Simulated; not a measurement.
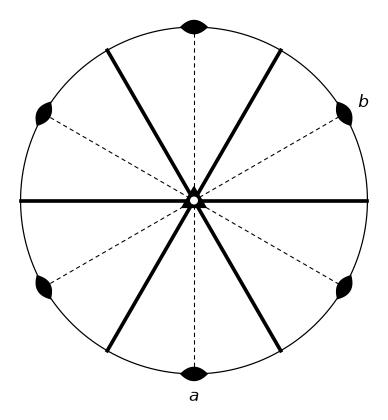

Stereographic projection: heavy lines are mirror planes (a heavy rim: a mirror in the plane of the page); lens, triangle, square and hexagon are 2-, 3-, 4- and 6-fold axes, a lens in an open square is −4, a triangle in an open hexagon −6; thin dashed diameters join the ends of axes that lie in the page; a small open circle marks inversion. The c axis points at the viewer. Computed from the symmetry operations of a computed or model structure of composition MgCl2.

### Identify the point group and its elements.

-3m (D3d), order 12, trigonal system: one threefold axis, three twofold axes, three mirror planes, an inversion centre.

### Which physical properties does it allow?

It is centrosymmetric, so neither piezoelectric nor pyroelectric; it is not chiral.

The HSE06 single point behind this (3 atoms in its input) took 7.3 s (wall time) on 4 threads of Arm Neoverse V1. The host was shared, and the program was a development build.
